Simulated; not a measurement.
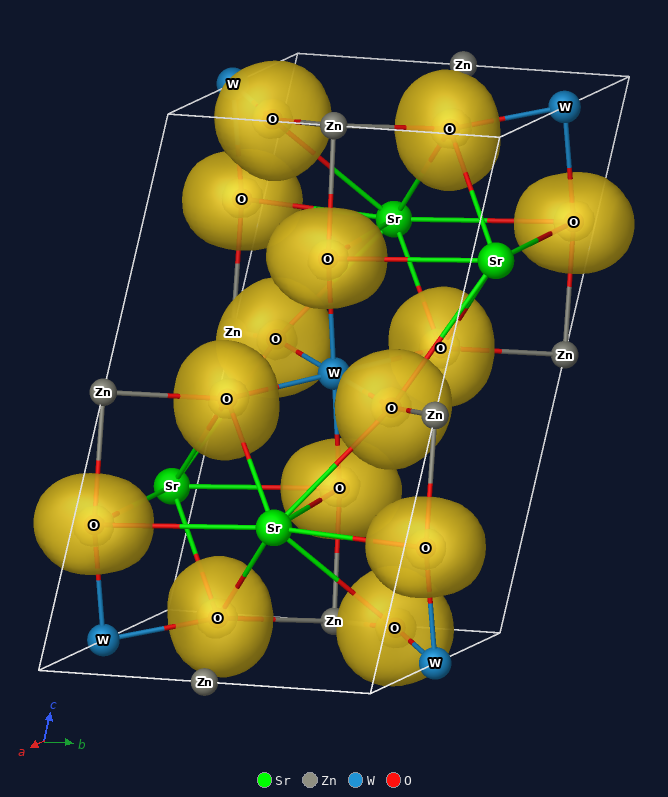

The picture shows: Sr$_{2}$ZnWO$_{6}$. Isosurface of the ELF at 0.65 (yellow), seen slightly off an axis. Core shells and regions of very low density are left out. Sticks mark near contacts.

Space group P2₁/c; a cell that goes back to a database of computed crystals (as listed there, or changed since), not necessarily the ambient phase; not relaxed (largest force 0.5 eV/Å); computed pressure about −3 GPa in this cell.

These are results of DFT, PBE, plane-wave PAW, default files, scalar-relativistic, not measurements.

### Identify the bonds, lone pairs and shells in this picture.

The ELF exceeds this value in twelve regions wrapped around O (the valence shell of each), counted in one cell of 20 atoms. Any copies at cell faces, edges or corners count once. Along the contacts the grid gives the following. W–O (1.95 Å): the ELF peaks at about 0.80 in the valence shell of O, 0.6 Å from its nucleus, and drops to about 0.25 between the two atoms. Zn–O (2.12 Å): the ELF peaks at about 0.85 in the valence shell of O, 0.6 Å from its nucleus, and is about 0.15 at the midpoint: no shared electron pair shows on this line.

Timing: the run behind this (20 atoms in its input) took 73 s of wall time on one thread of Arm Neoverse V2. Command: `dft run input.yaml --threads 1 --pin off --max-ram 2560MiB --backend cpu --events-out ev --progress --plain --runs-dir out`. The host was shared, so the time is rough. The program was a development build.
